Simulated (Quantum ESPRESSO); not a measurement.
# Geometry relaxation, with input and output: ZrC

ZrC (2 atoms in the cell), computed with Kohn-Sham DFT of a periodic cell, PBEsol, GBRV 1.5 PBEsol, no spin polarisation (Quantum ESPRESSO 7.5).

The structure derives from an entry of the Crystallography Open Database.

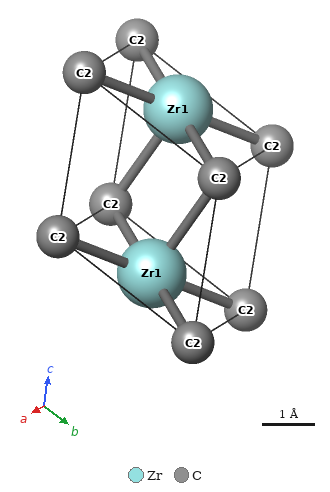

The input geometry (ball-and-stick view of the reduced cell, seen slightly off an axis; atoms are numbered from 1 in the order of the input). Near neighbours in the crystal (not all of them lie inside the picture): Zr has 6 C at 2.37 to 2.39 Å; C has 6 Zr at 2.37 to 2.39 Å.

**The input**
```
&CONTROL
  calculation = 'relax'
  prefix = 'pwscf'
  outdir = './tmp'
  pseudo_dir = './pseudo'
  tprnfor = .true.
  tstress = .true.
  disk_io = 'low'
  nstep = 40
  forc_conv_thr = 0.0004
  etot_conv_thr = 1d-05
/
&SYSTEM
  ibrav = 0
  nat = 2
  ntyp = 2
  ecutwfc = 45
  ecutrho = 360
  nbnd = 14
  occupations = 'smearing'
  smearing = 'fd'
  degauss = 0.00367493
/
&ELECTRONS
  conv_thr = 4d-10
  electron_maxstep = 120
  mixing_beta = 0.5
/
&IONS
  ion_dynamics = 'bfgs'
/
ATOMIC_SPECIES
Zr    91.2240 zr_pbesol_v1.uspp.F.UPF
C     12.0110 c_pbesol_v1.2.uspp.F.UPF
CELL_PARAMETERS bohr
   0.0000000000    4.4692022847    4.5138943076
   4.4692022847    0.0000000000    4.5138943076
   4.4692022847    4.4692022847    0.0000000000
ATOMIC_POSITIONS bohr
Zr     4.4692022847    4.4692022847    4.5138943076
C      0.0000000000    0.0000000000    0.0000000000
K_POINTS automatic
10 10 10 0 0 0
```

Hardware: 2 threads of Arm Neoverse V2, 24 GiB of memory available, shared host.

Run as:
```bash
OMP_NUM_THREADS=1 mpirun -n 2 pw.x -nk 2 -in pw.in > pw.out
```

**Output**
```
This program is part of the open-source Quantum ESPRESSO suite
     for quantum simulation of materials; please cite
         "P. Giannozzi et al., J. Phys.:Condens. Matter 21 395502 (2009);
         "P. Giannozzi et al., J. Phys.:Condens. Matter 29 465901 (2017);
         "P. Giannozzi et al., J. Chem. Phys. 152 154105 (2020);
          URL
     in publications or presentations arising from this work. More details at

     Message from routine setup:
     using ibrav=0 with symmetry is DISCOURAGED, use correct ibrav instead

     K-points division:     npool     =       2
     Subspace diagonalization in iterative solution of the eigenvalue problem:
     a serial algorithm will be used

     G-vector sticks info
     --------------------
     sticks:   dense  smooth     PW     G-vecs:    dense   smooth      PW
     Sum        1003     499    163                20731     7407    1363

     Using Slab Decomposition

     bravais-lattice index     =            0
     lattice parameter (alat)  =       6.3521  a.u.
     unit-cell volume          =     180.3190 (a.u.)^3
     number of atoms/cell      =            2
     number of atomic types    =            2
     number of electrons       =        16.00
     number of Kohn-Sham states=           14
     kinetic-energy cutoff     =      45.0000  Ry
     charge density cutoff     =     360.0000  Ry
     scf convergence threshold =      4.0E-10
     mixing beta               =       0.5000
     number of iterations used =            8  plain     mixing
     energy convergence thresh.=      1.0E-05
     force convergence thresh. =      4.0E-04
     Exchange-correlation= SLA  PW   PSX  PSC
                           (   1   4  10   8   0   0   0)
     nstep                     =           40

     celldm(1)=   6.352087  celldm(2)=   0.000000  celldm(3)=   0.000000
     celldm(4)=   0.000000  celldm(5)=   0.000000  celldm(6)=   0.000000

     crystal axes: (cart. coord. in units of alat)
               a(1) = (   0.000000   0.703580   0.710616 )
               a(2) = (   0.703580   0.000000   0.710616 )
               a(3) = (   0.703580   0.703580   0.000000 )

     reciprocal axes: (cart. coord. in units 2 pi/alat)
               b(1) = ( -0.710651  0.710651  0.703615 )
               b(2) = (  0.710651 -0.710651  0.703615 )
               b(3) = (  0.710651  0.710651 -0.703615 )

     PseudoPot. # 1 for Zr read from file:
     zr_pbesol_v1.uspp.F.UPF
     Pseudo is Ultrasoft + core correction, Zval = 12.0
     Generated by new atomic code, or converted to UPF format
     Using radial grid of  887 points,  6 beta functions with:
                l(1) =   0
                l(2) =   0
                l(3) =   1
                l(4) =   1
                l(5) =   2
                l(6) =   2
     Q(r) pseudized with  6 coefficients,  rinner =    1.200   1.200   1.200
                                                       1.200   1.200

     PseudoPot. # 2 for C  read from file:
     c_pbesol_v1.2.uspp.F.UPF
     Pseudo is Ultrasoft + core correction, Zval =  4.0
     Generated by new atomic code, or converted to UPF format
     Using radial grid of  721 points,  4 beta functions with:
                l(1) =   0
                l(2) =   0
                l(3) =   1
                l(4) =   1
     Q(r) pseudized with  8 coefficients,  rinner =    1.100   1.100   1.100

     atomic species   valence    mass     pseudopotential
     Zr               12.00    91.22400     Zr( 1.00)
     C                 4.00    12.01100     C ( 1.00)

     16 Sym. Ops., with inversion, found

   Cartesian axes

     site n.     atom                  positions (alat units)
         1        Zr     tau(   1) = (   0.7035801   0.7035801   0.7106159  )
         2        C      tau(   2) = (   0.0000000   0.0000000   0.0000000  )

     number of k points=   102  Fermi-Dirac smearing, width (Ry)=  0.0037

     Number of k-points >= 100: set verbosity='high' to print them.

     Dense  grid:    20731 G-vectors     FFT dimensions: (  40,  40,  40)

     Smooth grid:     7407 G-vectors     FFT dimensions: (  27,  27,  27)

     Initial potential from superposition of free atoms

     starting charge      15.9980, renormalised to      16.0000

     negative rho (up, down):  5.997E-02 0.000E+00
     Starting wfcs are   17 randomized atomic wfcs

     Self-consistent Calculation

     iteration #  1     ecut=    45.00 Ry     beta= 0.50
     Davidson diagonalization with overlap
     ethr =  1.00E-02,  avg # of iterations =  2.5

     negative rho (up, down):  6.129E-02 0.000E+00

     total energy              =    -110.51127780 Ry
     estimated scf accuracy    <       0.57219466 Ry

     iteration #  2     ecut=    45.00 Ry     beta= 0.50
     Davidson diagonalization with overlap
     ethr =  3.58E-03,  avg # of iterations =  2.0

     negative rho (up, down):  6.152E-02 0.000E+00

     total energy              =    -110.67604373 Ry
     estimated scf accuracy    <       0.38640713 Ry

     iteration #  3     ecut=    45.00 Ry     beta= 0.50
     Davidson diagonalization with overlap
     ethr =  2.42E-03,  avg # of iterations =  1.2

     negative rho (up, down):  6.213E-02 0.000E+00

     total energy              =    -110.73872857 Ry
     estimated scf accuracy    <       0.00270757 Ry

     iteration #  4     ecut=    45.00 Ry     beta= 0.50
     Davidson diagonalization with overlap
     ethr =  1.69E-05,  avg # of iterations =  2.8

     negative rho (up, down):  6.256E-02 0.000E+00

     total energy              =    -110.73918510 Ry
     estimated scf accuracy    <       0.00031226 Ry

     iteration #  5     ecut=    45.00 Ry     beta= 0.50
     Davidson diagonalization with overlap
     ethr =  1.95E-06,  avg # of iterations =  2.3

     negative rho (up, down):  6.252E-02 0.000E+00

     total energy              =    -110.73917934 Ry
     estimated scf accuracy    <       0.00006090 Ry

     iteration #  6     ecut=    45.00 Ry     beta= 0.50
     Davidson diagonalization with overlap
     ethr =  3.81E-07,  avg # of iterations =  2.0

     negative rho (up, down):  6.251E-02 0.000E+00

     total energy              =    -110.73918473 Ry
     estimated scf accuracy    <       0.00000396 Ry

     iteration #  7     ecut=    45.00 Ry     beta= 0.50
     Davidson diagonalization with overlap
     ethr =  2.47E-08,  avg # of iterations =  1.6

     negative rho (up, down):  6.249E-02 0.000E+00

     total energy              =    -110.73918503 Ry
     estimated scf accuracy    <       0.00000033 Ry

     iteration #  8     ecut=    45.00 Ry     beta= 0.50
     Davidson diagonalization with overlap
     ethr =  2.09E-09,  avg # of iterations =  2.0

     negative rho (up, down):  6.249E-02 0.000E+00

     total energy              =    -110.73918509 Ry
     estimated scf accuracy    <          3.8E-09 Ry

     iteration #  9     ecut=    45.00 Ry     beta= 0.50
     Davidson diagonalization with overlap
     ethr =  2.36E-11,  avg # of iterations =  3.1

     negative rho (up, down):  6.249E-02 0.000E+00

     total energy              =    -110.73918509 Ry
     estimated scf accuracy    <          1.9E-09 Ry

     iteration # 10     ecut=    45.00 Ry     beta= 0.50
     Davidson diagonalization with overlap
     ethr =  1.20E-11,  avg # of iterations =  1.2

     negative rho (up, down):  6.249E-02 0.000E+00

     End of self-consistent calculation

     Number of k-points >= 100: set verbosity='high' to print the bands.

     the Fermi energy is    14.4136 ev

!    total energy              =    -110.73918509 Ry
     estimated scf accuracy    <          1.9E-10 Ry
     smearing contrib. (-TS)   =      -0.00019954 Ry
     internal energy E=F+TS    =    -110.73898555 Ry

     The total energy is F=E-TS. E is the sum of the following terms:
     one-electron contribution =      -8.76511231 Ry
     hartree contribution      =      12.72455058 Ry
     xc contribution           =     -21.23676492 Ry
     ewald contribution        =     -93.46165891 Ry

     convergence has been achieved in  10 iterations

     negative rho (up, down):  6.249E-02 0.000E+00

     Forces acting on atoms (cartesian axes, Ry/au):

     atom    1 type  1   force =     0.00000000    0.00000000   -0.00000000
     atom    2 type  2   force =     0.00000000    0.00000000    0.00000000

     Total force =     0.000000     Total SCF correction =     0.000000

     Computing stress (Cartesian axis) and pressure

     negative rho (up, down):  6.249E-02 0.000E+00
          total   stress  (Ry/bohr**3)                   (kbar)     P=     -105.22
  -0.00064572   0.00000000  -0.00000000          -94.99        0.00       -0.00
   0.00000000  -0.00064572  -0.00000000            0.00      -94.99       -0.00
  -0.00000000  -0.00000000  -0.00085431           -0.00       -0.00     -125.67

     BFGS Geometry Optimization
     Energy error            =      3.1E-61 Ry
     Gradient error          =      5.6E-31 Ry/Bohr

     bfgs converged in   1 scf cycles and   0 bfgs steps
     (criteria: energy <  1.0E-05 Ry, force <  4.0E-04 Ry/Bohr)

     End of BFGS Geometry Optimization

     Final energy             =    -110.7391850909 Ry
Begin final coordinates

ATOMIC_POSITIONS (bohr)
Zr               4.4692022847        4.4692022847        4.5138943076
C                0.0000000000        0.0000000000        0.0000000000
End final coordinates

=------------------------------------------------------------------------------=
   JOB DONE.
=------------------------------------------------------------------------------=
```

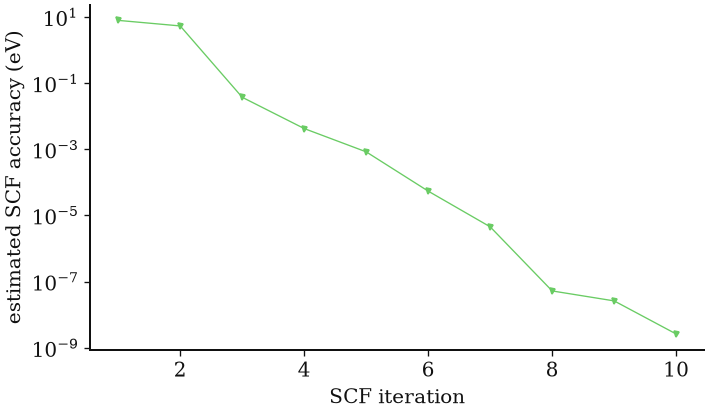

Convergence of the self-consistent field: estimated SCF accuracy against the iteration. The field takes 10 iterations in all.

**Results in brief**

| quantity | value |
| --- | --- |
| outcome | converged |
| space group (tolerance 0.01 Å) | I4/mmm (139) |
| electrons treated | 16 |
| free energy | −1506.6834 eV |
| Fermi energy | 14.414 eV |
| gap on the k-point mesh | none (metallic) |
| pressure | −10.52 GPa |
| final volume | 26.72 Å³ |
| largest force (length of the vector) | under 0.001 eV/Å |
| wall time | 11 s (CPU time 22 s) |
| peak memory | 0.18 GiB |

**Notes**

Notes on the run: negative rho. The cell is under a tension of 10.5 GPa at this level, so it is not at its volume of zero pressure.
